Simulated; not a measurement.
System: MgI₂.

The calculation's input:

```
crystal:
  lattice:
    - [4.0547899787, 0.0, 0.0]
    - [-2.0273949894, 3.5115511286, 0.0]
    - [0.0, 0.0, 6.6584154454]
  atoms:
    - { symbol: Mg, position: [0.0, 0.0, 0.0] }
    - { symbol: I, position: [0.3333333333, 0.6666666667, 0.249494508] }
    - { symbol: I, position: [0.6666666667, 0.3333333333, 0.750505492] }
basis:
  ecutwfc: 420
kpoints:
  mp_grid: { grid: [6, 6, 4] }
hamiltonian:
  xc: pbe
  dispersion: d3bj
scf:
  occupations: { method: gaussian, width: 0.02 }
output:
  forces: true
  stress: true
  eigenvalues: true
  write_density: true
  write_potential: true
  elf: true
  volumetric_format: npy
relax:
  adjacent_minimum: "off"
  f_tol: 0.01
  max_steps: 30
  cell: { stress_tol: 0.1, fix: [volume] }
```

Run with:

```sh
dft run input.yaml --threads 1 --pin off --max-ram 2560MiB --backend cpu --events-out ev --progress --plain --runs-dir out
```

Below, planes, directions and counts refer to the conventional cell (a = 4.07 Å, b = 4.07 Å, c = 6.62 Å, α = 90.00°, β = 90.00°, γ = 120.00°).

The fields are those of the relaxed geometry.

Space group P-3m1; changed on purpose from its base cell (volume × 0.94, shape and atoms relaxed).

Level of theory: DFT PBE+D3(BJ), scalar-relativistic, plane waves, PAW.

What will maps of the valence pseudo-density and electron localisation function show?

Answer. Mg–I (2.89 Å): ρ is about 0.27 e/Å³ halfway; the ELF peaks at about 0.85 in the valence shell of I, 1.3 Å from its nucleus, and falls to about 0.05 next to Mg (a closed-shell, largely ionic contact).

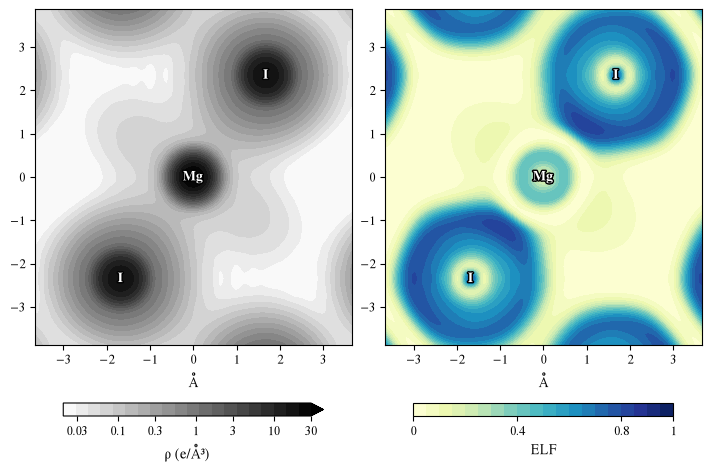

Computed valence pseudo-density and electron localisation function on the (110) plane of the conventional cell, in this order. 

The density is the valence pseudo-density of a PAW calculation; it isn't the true density close to the nuclei.

Time and hardware: the PBE+D3(BJ) fixed-volume relaxation behind this (3 atoms in its input) took 16 s of wall time on one thread of Arm Neoverse V1. The host was shared, so the time is rough. The program was a development build.
